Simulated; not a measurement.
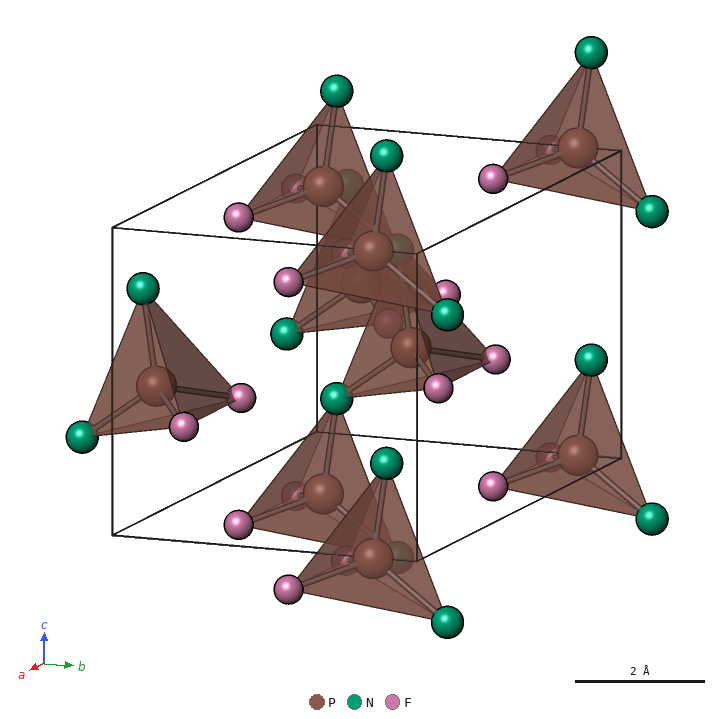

Crystal structure, polyhedral style, seen slightly off an axis. The lines enclose the conventional unit cell; boundary atoms appear with their images. Some atoms of the next cells are drawn as well.

PNF$_{2}$, space group Cmc2_1 (No. 36), a = 8.370 Å, b = 5.141 Å, c = 4.907 Å, α = 90.00°, β = 90.00°, γ = 90.00°. Origin of the cell: a structure as deposited in the Crystallography Open Database. Earlier steps of the study, as a rule a relaxation of our own, may have changed the cell and positions, so they can lie some per cent off the listed ones. A calculation with the program used it as input.

This one geometry was computed with an electronic-structure code (DFT, plane waves, PAW) at four levels of theory: r2SCAN, PBE, HSE06 and PBE0.

**Which level gives the highest pressure at this volume, and what does that say about its equilibrium volume?**

Highest: PBE (6.0 GPa), which points to the largest equilibrium volume. Lowest, with the smallest volume: r2SCAN (0.7 GPa), HSE06 (0.6 GPa) and PBE0 (0.5 GPa). Levels within 0.5 GPa of each other can't be told apart.

**How does the band gap change with the level of theory?**

PBE: a gap of 5.97 eV, direct; r2SCAN: a gap of 6.62 eV, direct; HSE06: a gap of 7.66 eV, direct; PBE0: a gap of 8.43 eV, direct.

**Collect the results in a table.**

| level | cutoff (eV) | k-mesh of the run's cell | gap (eV) | pressure (GPa) |
| --- | --- | --- | --- | --- |
| r2SCAN | 500 | 6×6×6 | 6.62 | 0.7 |
| PBE | 420 | 6×6×6 | 5.97 | 6.0 |
| HSE06 | 420 | 4×4×4 | 7.66 | 0.6 |
| PBE0 | 420 | 4×4×4 | 8.43 | 0.5 |

Gaps are taken on the k-mesh or band path of each run.

Wall time of the runs with 8 atoms in the input: PBE band structure, 12 s on 2 threads; r2SCAN single point, 13 s on 2 threads; PBE0 single point, 30 s on one NVIDIA H100 GPU, with 2 threads; HSE06 single point, 33 s on one NVIDIA H100 GPU, with 2 threads. They ran on 2 threads of AMD EPYC 7R13 (Zen 3), plus one NVIDIA H100 GPU for 2 of the runs. This isn't a like-for-like benchmark. The hosts were shared, and the program was a development build.
